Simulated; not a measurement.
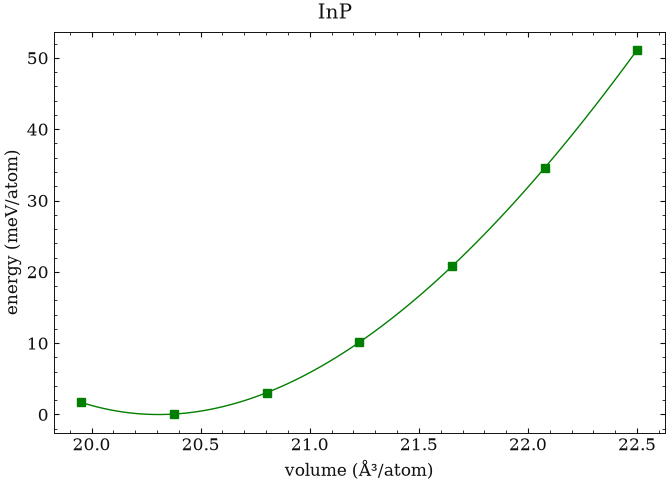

Plotted: energy against volume for InP, space group Fm-3m (No. 225).

Cell as given: a = 3.916 Å, b = 3.916 Å, c = 3.916 Å, α = 60.00°, β = 60.00°, γ = 60.00°; 2 atoms.

Method: plane-wave DFT, no spin polarisation; energies at scaled volumes of the given cell, shape and fractions fixed, counted from the fit's minimum, third-order Birch-Murnaghan fit. Level: PBEsol.

- k mesh: 8×8×8
- occupations: Fermi–Dirac
- smearing width: 0.05 eV
- potentials: built-in PAW
- wave cutoff: 420 eV
- density cutoff: 1680 eV

This calculation gives: equilibrium volume 20.31 Å³/atom and bulk modulus 85.2 GPa.

Now the level changes from PBEsol to PBE0. The second calculation uses k mesh 4×4×4. Predict the effect.

The equilibrium volume rises from 20.31 to 20.55 Å³/atom (+1.2 %) and the bulk modulus rises from 85.2 to 90.2 GPa (+5.9 %).

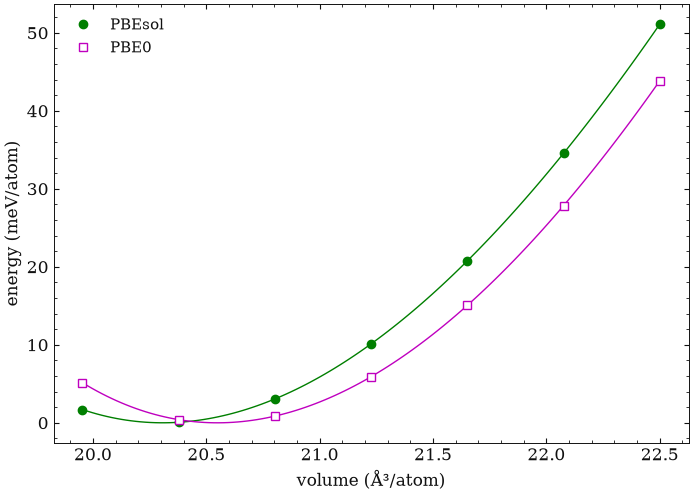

The two results together.

For PBE0, limits of the calculation: coarse k mesh.

V0 and the bulk modulus come from third-order Birch–Murnaghan fits.

Wall times with 2 atoms in the input: PBEsol single point (7 runs), 1.3 to 1.7 s each; PBEsol equation of state, 10 s; PBE0 single point (7 runs), 11 to 15 s each; PBE0 equation of state, 91 s. They ran on 2 threads of Arm Neoverse N1. Each time covers all that its run computed. The hosts were shared with other jobs. The program was a development build.
